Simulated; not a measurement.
# A point defect in Al2O3: what the electrons do

Supercell: a = 7.71 Å, b = 7.71 Å, c = 8.14 Å, α = 96.48°, β = 96.48°, γ = 96.24°.

The calculation used an electronic-structure code, DFT PBE, scalar-relativistic, plane waves, PAW.

Core electrons are frozen (PAW), so the maps are meaningful between the atoms, not at the nuclei.

Part 1: The defect

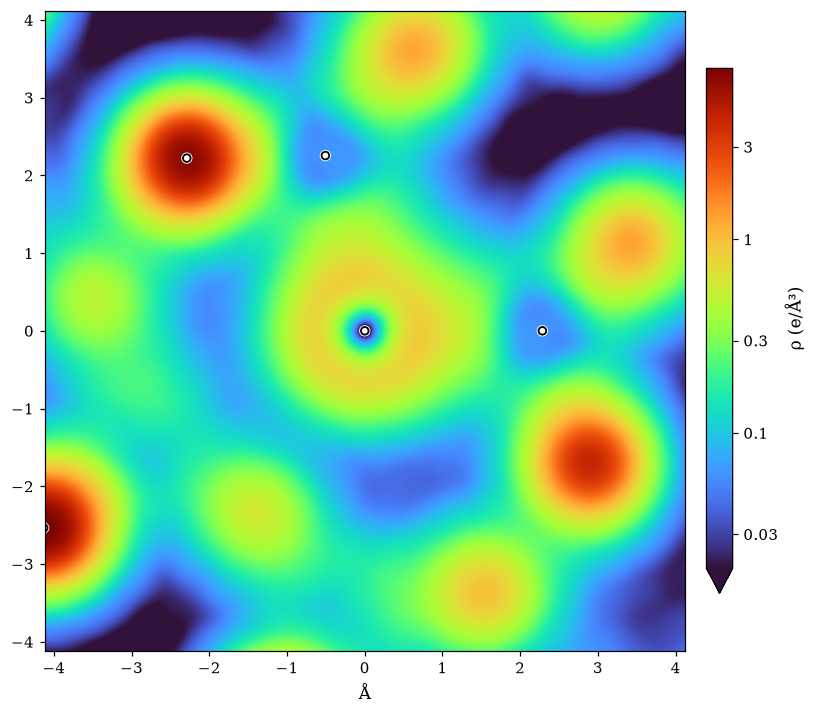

A point defect in Al2O3, in a 40-site supercell (relaxed): valence pseudo-density, on a plane through the defect site (centre) and two of its neighbours; periodic copies of the defect may show near the edges. Circles mark nuclei.

Host space group C2/c; k mesh 2×2×2, Gaussian smearing of 0.05 eV; spin-polarised. The host cell comes from a database of computed structures, not from a measurement. Periodic copies of the defect are only 7.7 Å apart, so its states may overlap. The defect started at one place with small seeded moments; other sites and spin states weren't tried.

> Which defect is it: P on an oxygen site, interstitial Li or an oxygen vacancy?

P on an oxygen site: the site holds an atom whose density differs from that of its host twins. Counted by group (filled d shells left out), the cell holds 1 valence electron fewer than the perfect one.

Part 2: Spin

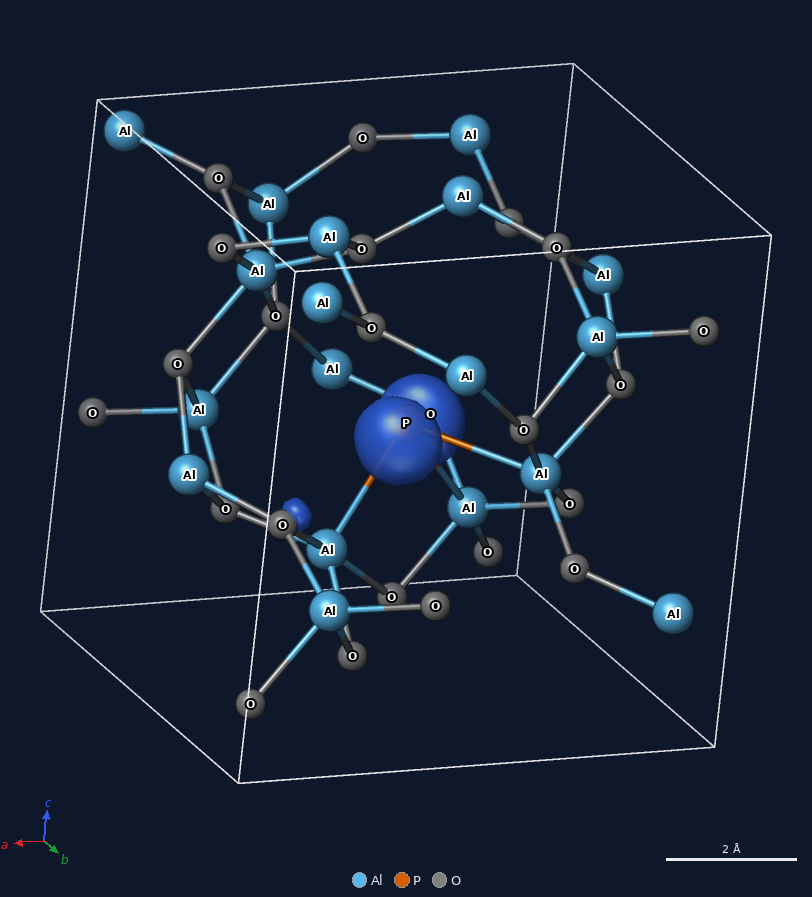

*P on an oxygen site in Al2O3 (40-site supercell, relaxed). Spin density (up less down): blue surfaces at +0.1, none at −0.1 e/Å³, in the supercell (defect at the centre) seen at an oblique angle.*

> How large is the moment, and where does it sit?

The supercell carries 1.0 μB. The unpaired spin is localised: about 95 % of it stands above the even share that like atoms far from the site hold, and about 75 % lies on the four atoms within 2.6 Å of the site, out of 40. The largest shares are on the P atom at the site (75 %) and two O atoms 2.9 Å from the site (15 % together). Shares are sums over atomic cells sized by the Bader volumes, so neighbours' cells catch the tails of the central atom's orbitals, and their own moments can be near zero or opposite.

Part 3: States near the Fermi level

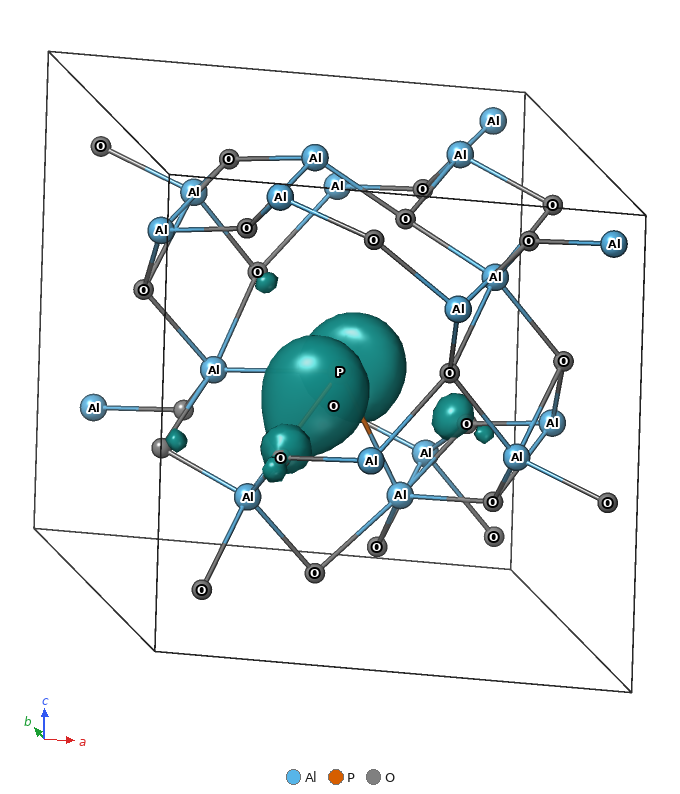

*P on an oxygen site in Al2O3 (40-site supercell, relaxed). Density of the Kohn–Sham states between +0.48 and +0.70 eV from the Fermi level (set midway between the highest filled and lowest empty level), scaled to one electron: teal surface at 0.05 1/Å³, in the supercell (defect at the centre) seen slightly off an axis.*

> Describe this state.

The state is localised: about 90 % of it stands above the even share that like atoms far from the site hold, and about 70 % lies on the four atoms within 2.6 Å of the site, out of 40. The largest shares are on the P atom at the site (70 %) and two O atoms 2.9 Å from the site (15 % together).
- Shares are sums over atomic cells sized by the Bader volumes.
- Projected on a minimal set of atomic orbitals, a measure other than the cells, its character is P 3p (65 %), O 2p (15 %) and Al 3p (10 %).
- The window holds 1 spin-orbital, empty, all of one spin.
- The perfect supercell's gap on this k mesh is 4.6 eV (semilocal functionals narrow gaps, and a coarse mesh can miss the band edges).

Part 4: Changing the charge

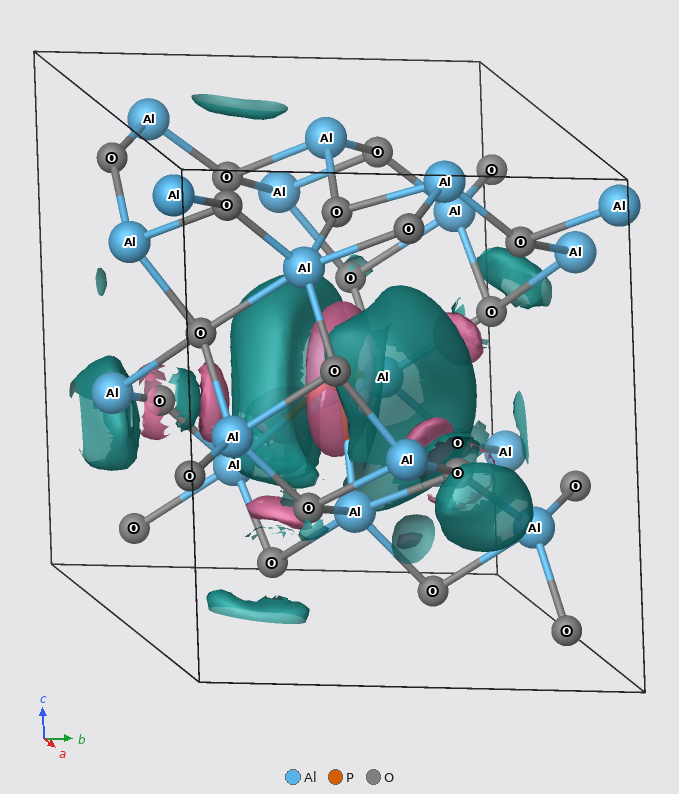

P on an oxygen site in Al2O3 (40-site supercell, charge −1 at the neutral defect's positions). Change of density from the neutral defect, for each electron added, positive where density is gained: teal surfaces at +0.008 and pink ones at −0.008 1/Å³, in the supercell (defect at the centre) seen slightly off an axis (the regions close to the nuclei are left out). Cores are masked to 0.8 Å (Al), 0.8 Å (P) and 0.6 Å (O).

Host space group C2/c; k mesh 2×2×2, Gaussian smearing of 0.05 eV; spin-polarised; the charge is compensated by a uniform background, with no correction for the cell's size. The P atom has relaxed 1.0 Å away from where it was put; distances are from its end position. The host cell comes from a database of computed structures, not from a measurement. Periodic copies of the defect are only 7.7 Å apart, so its states may overlap. The defect started at one place with small seeded moments; other sites and spin states weren't tried.

> Where does the charge come from or go?

The map is the change of the whole density, so it holds the host's screening as well as the carrier: about 50 % of it stands above the even share that like atoms far from the site hold, and about 40 % lies on the four atoms within 2.6 Å of the site, out of 40. The largest shares are on the P atom at the site (40 %) and two O atoms 2.9 Å from the site (10 % together).
- Shares are sums over atomic cells sized by the Bader volumes.
- The moment goes from 1.0 to 0.0 μB.
- The moment changes by about one μB, so the electron added is of one spin; this alone doesn't say whether it belongs to the defect or to a host band.

Time and hardware: 5 timed runs behind this (inputs of 40 atoms) took 9.5 s to 5.6 min of wall time each (median 4 min), on 4 threads of Arm Neoverse N1. Launch command: `dft run input.yaml --threads 4 --pin off --max-ram 10240MiB --backend cpu --events-out ev --progress --plain --runs-dir out`. The machines were shared, so the times are rough. The program was a development build.
